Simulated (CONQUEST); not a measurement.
AlN: geometry relaxation (part 2 of 2)

AlN (P6₃mc, 8 atoms in the cell); Kohn-Sham DFT of a periodic cell, LDA, PseudoDojo NC LDA, no spin polarisation (CONQUEST 1.3); 6×4×3 k-mesh, fermi-dirac of 0.027 eV. The structure derives from an entry of the Crystallography Open Database. The geometry was changed: volume scaled by 0.96. The settings are looser than a standard set-up, so the numbers are not reference values.

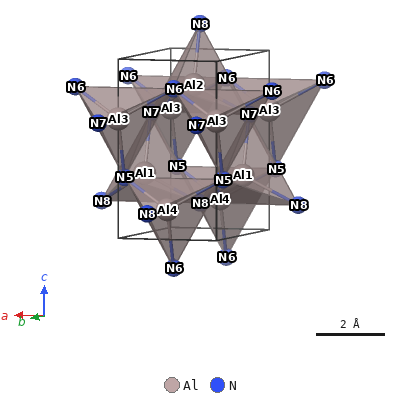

*The geometry at step 2 of the log (polyhedral view of the cell of the calculation, seen at an oblique angle; polyhedra are completed across the faces of the cell; atoms are numbered from 1 in the order of the input).*

What the program printed, continued
```
    Force Residual:              0.00110716 Ha/a0
    Maximum force:               0.00114774 Ha/a0
    Force tolerance:             0.00100000 Ha/a0
    Energy change:              -0.00004514 Ha
    cg_run: gamma =   0.27743946
      back_lm: Initial energy is       -51.315371 Ha
      PulayMixSC: Starting Pulay mixing, A_up =  0.500 A_dn =  0.500
      PulayMixSC: Spin non-polarised calculation.
      PulayMixSC: with Kerker preconditioning, q0 =  0.100
          Harris-Foulkes Energy            :       -51.315383563185293 Ha
      PulayMixSC: Pulay iteration     1 residual:              0.90870E-05
          Harris-Foulkes Energy            :       -51.315383519585950 Ha
      PulayMixSC: Pulay iteration     2 residual:              0.37507E-05
          Harris-Foulkes Energy            :       -51.315383512279922 Ha
      PulayMixSC: Pulay iteration     3 residual:              0.47829E-06
      PulayMixSC: Reached SCF tolerance of  0.47829E-06 after      3 iterations
      | Number of electrons      =        32.000025
      |* Harris-Foulkes energy   =       -51.315383512279922 Ha
      |* DFT total energy        =       -51.315383511912415 Ha
      get_E_and_F: Change in energy during last step of electronic optimisation:  0.73060E-08

      force: Forces on atoms (Ha/a0)
      force:  Atom   X              Y              Z
      force:     1  -0.0000000000  -0.0005114205  -0.0000826311
      force:     2   0.0000000000  -0.0005114205  -0.0000826311
      force:     3  -0.0000000000  -0.0005114205   0.0000826311
      force:     4   0.0000000000  -0.0005114205   0.0000826311
      force:     5   0.0000000000   0.0002929303   0.0001261621
      force:     6  -0.0000000000   0.0002929303   0.0001261621
      force:     7  -0.0000000000   0.0002929303  -0.0001261621
      force:     8  -0.0000000000   0.0002929303  -0.0001261621

      force: Maximum force :        0.00051142(Ha/a0) on atom         1 in y direction
      force: Force Residual:        0.00043018 Ha/a0
      force: Total stress:         -4.44073476     0.00000000     0.00000000 GPa
                             0.00000000    -6.31946586     0.00000000
                             0.00000000     0.00000000    -6.23622636
      force: Average pressure:      5.66547566 GPa

      back_lm: Exit after    1 iterations with energy       -51.315384 Ha

      Simulation cell dimensions:     5.8032 a0 x     9.2855 a0 x    10.0515 a0

      Atomic coordinates (a0)
         Atom         X         Y         Z  Species
            1   -0.0000    4.6339    3.3505        1
            2    2.9016    4.6339    8.3762        1
            3   -0.0000    9.2766    6.7009        1
            4    2.9016    9.2766    1.6752        1
            5   -0.0000    8.1797    3.3513        2
            6    2.9016    8.1797    8.3770        2
            7    0.0000    3.5370    6.7002        2
            8    2.9016    3.5370    1.6744        2

    GeomOpt - Iter:    3 MaxF:   0.00051142 Ha/a0 E:     -51.31538351 Ha dE:    -0.00001242 Ha

    Force Residual:              0.00043018 Ha/a0
    Maximum force:               0.00051142 Ha/a0
    Force tolerance:             0.00100000 Ha/a0
    Energy change:              -0.00001242 Ha

    GeomOpt converged in    3 iterations
    cg_run: maximum force below threshold:      0.00051 Ha/a0

    BIBLIOGRAPHY: Please consider citing the following references in the conquest.bib file

    CONQUEST:         Bowler2002pt, Miyazaki2004, Nakata2020
    Basis:            Bowler2019
    DM:               Bowler:2006xr
    Pseudopotentials: Hamann2013, Bowler2019
    XC references from LibXC:
      P. A. M. Dirac.,  Math. Proc. Cambridge Philos. Soc. 26, 376 (1930)
```

File coords.dat
```
    5.8032114984     0.0000000000     0.0000000000
    0.0000000000     9.2855112347     0.0000000000
    0.0000000000     0.0000000000    10.0514571629
8
  0.0000000000   0.5000000000   0.3333333330 1 T T T
  0.5000000000   0.5000000000   0.8333333330 1 T T T
  0.0000000000   0.0000000000   0.6666666670 1 T T T
  0.5000000000   0.0000000000   0.1666666670 1 T T T
  0.0000000000   0.8800000000   0.3333333330 2 T T T
  0.5000000000   0.8800000000   0.8333333330 2 T T T
  0.0000000000   0.3800000000   0.6666666670 2 T T T
  0.5000000000   0.3800000000   0.1666666670 2 T T T
```

File coord_next.dat
```
      5.80321149839999961      0.00000000000000000      0.00000000000000000
      0.00000000000000000      9.28551123469999951      0.00000000000000000
      0.00000000000000000      0.00000000000000000     10.05145716290000024
       8
     -0.00000000000000003      0.49904184157888276      0.33333588071642994     1  T  T  T
      0.50000000000000011      0.49904184157888182      0.83333588071642928     1  T  T  T
     -0.00000000000000013      0.99904184157888087      0.66666411928357072     1  T  T  T
      0.49999999999999978      0.99904184157888243      0.16666411928357239     1  T  T  T
     -0.00000000000000056      0.88091338714499789      0.33341363454965472     2  T  T  T
      0.50000000000000200      0.88091338714499767      0.83341363454965245     2  T  T  T
      0.00000000000000236      0.38091338714499673      0.66658636545035110     2  T  T  T
      0.50000000000000155      0.38091338714499762      0.16658636545035052     2  T  T  T
```

Trajectory as extended XYZ (Å, eV, eV/Å), 4 frames, from step=0 to step=3
```
8
Lattice="3.0709 0.0000 0.0000 0.0000 4.9137 0.0000 0.0000 0.0000 5.3190" Properties=species:S:1:pos:R:3:forces:R:3 step=0 energy=-1396.35939
Al    0.0000    2.4568    1.7730    0.0000  -0.1604   0.0026
Al    1.5355    2.4568    4.4325    0.0000  -0.1604   0.0026
Al    0.0000    0.0000    3.5460    0.0000  -0.1604  -0.0026
Al    1.5355    0.0000    0.8865    0.0000  -0.1604  -0.0026
N     0.0000    4.3240    1.7730    0.0000   0.1577   0.0168
N     1.5355    4.3240    4.4325    0.0000   0.1577   0.0168
N     0.0000    1.8672    3.5460    0.0000   0.1577  -0.0168
N     1.5355    1.8672    0.8865    0.0000   0.1577  -0.0168
8
Lattice="3.0709 0.0000 0.0000 0.0000 4.9137 0.0000 0.0000 0.0000 5.3190" Properties=species:S:1:pos:R:3:forces:R:3 step=1 energy=-1396.36116
Al    0.0000    2.4552    1.7730    0.0000  -0.1127   0.0006
Al    1.5355    2.4552    4.4325    0.0000  -0.1127   0.0006
Al    0.0000    4.9120    3.5460    0.0000  -0.1127  -0.0006
Al    1.5355    4.9120    0.8865    0.0000  -0.1127  -0.0006
N     0.0000    4.3257    1.7732    0.0000   0.1029   0.0081
N     1.5355    4.3257    4.4327    0.0000   0.1029   0.0081
N     0.0000    1.8688    3.5458    0.0000   0.1029  -0.0081
N     1.5355    1.8688    0.8863    0.0000   0.1029  -0.0081
8
Lattice="3.0709 0.0000 0.0000 0.0000 4.9137 0.0000 0.0000 0.0000 5.3190" Properties=species:S:1:pos:R:3:forces:R:3 step=2 energy=-1396.36238
Al    0.0000    2.4533    1.7730    0.0000  -0.0590  -0.0036
Al    1.5355    2.4533    4.4325    0.0000  -0.0590  -0.0036
Al    0.0000    4.9101    3.5460    0.0000  -0.0590   0.0036
Al    1.5355    4.9101    0.8865    0.0000  -0.0590   0.0036
N     0.0000    4.3275    1.7733    0.0000   0.0545   0.0045
N     1.5355    4.3275    4.4328    0.0000   0.0545   0.0045
N     0.0000    1.8706    3.5457    0.0000   0.0545  -0.0045
N     1.5355    1.8706    0.8862    0.0000   0.0545  -0.0045
8
Lattice="3.0709 0.0000 0.0000 0.0000 4.9137 0.0000 0.0000 0.0000 5.3190" Properties=species:S:1:pos:R:3:forces:R:3 step=3 energy=-1396.36272
Al    0.0000    2.4521    1.7730    0.0000  -0.0263  -0.0042
Al    1.5355    2.4521    4.4325    0.0000  -0.0263  -0.0042
Al    0.0000    4.9090    3.5460    0.0000  -0.0263   0.0042
Al    1.5355    4.9090    0.8865    0.0000  -0.0263   0.0042
N     0.0000    4.3285    1.7734    0.0000   0.0151   0.0065
N     1.5355    4.3285    4.4329    0.0000   0.0151   0.0065
N     0.0000    1.8717    3.5456    0.0000   0.0151  -0.0065
N     1.5355    1.8717    0.8861    0.0000   0.0151  -0.0065
```

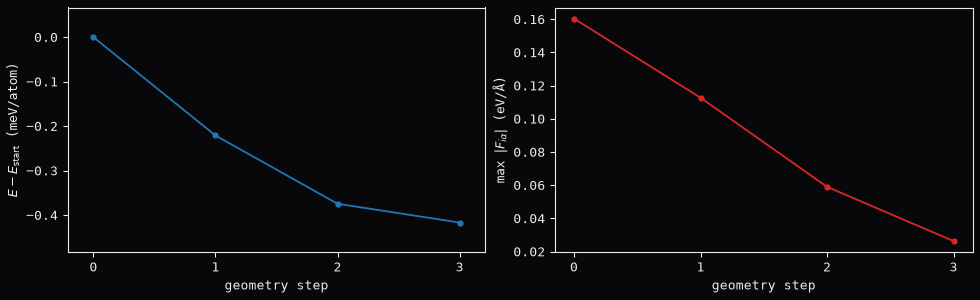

*Progress of the relaxation, step by step (steps are counted from 0).*

The energy falls by 0.4 meV per atom in 3 geometry steps. The largest force component goes from 0.16 to 0.026 eV/Å. The largest moves, 0.005 Å, are those of 8 atoms (Al1, Al2, Al3, Al4 and others). Largest moves by element: N 0.005 Å, Al 0.005 Å. The lattice vectors keep their values. Distances before and after: Al1–N5 1.867 → 1.876 Å. The space group stays P6_3mc (No. 186). (Atoms are counted from 1 in the order of the input.)

The run was set up as follows.

The input
```
IO.Title AlN
IO.Coordinates coords.dat
IO.FractionalAtomicCoords T
IO.Iprint 2
IO.Iprint_init 1
General.NumberOfSpecies 2
General.PseudopotentialType hamann
AtomMove.TypeOfRun cg
AtomMove.FullStress T
Grid.GridCutoff 50
DM.SolutionMethod diagon
Diag.MPMesh T
Diag.GammaCentred T
Diag.MPMeshX 6
Diag.MPMeshY 4
Diag.MPMeshZ 3
Diag.kT 0.00099223
minE.SCTolerance 1e-6
SC.MaxIters 100
IO.AtomChargeOutput T
SC.KerkerPreCondition T
AtomMove.NumSteps 30
AtomMove.WriteExtXYZ T
AtomMove.OutputFreq 1
AtomMove.WriteXSF F
AtomMove.MaxForceTol 1e-3
AtomMove.CGLineMin backtrack
%block ChemicalSpeciesLabel
1 26.980 Al
2 14.010 N
%endblock
```

Command:
```bash
Conquest
```

Key numbers

```csv
quantity,value
outcome,converged
space group (tolerance 0.01 Å),P6₃mc (186)
electrons treated,32
free energy,−1396.3627 eV
Fermi energy,−6.817 eV
gap on the k-point mesh,4.83 eV
pressure,5.67 GPa
final volume,80.26 Å³
largest force (length of the vector) at the end,0.027 eV/Å
final cell,"a = 3.071 Å, b = 4.914 Å, c = 5.319 Å, α = 90.00°, β = 90.00°, γ = 90.00°"
hardware,"1 thread of Intel Xeon (Granite Rapids), 16 GiB of memory available, shared host"
```

Remarks

Settings chosen away from the usual ones: SC.KerkerPreCondition set to T. The settings depart from the standard set-up of this series, which can bear on the numbers.
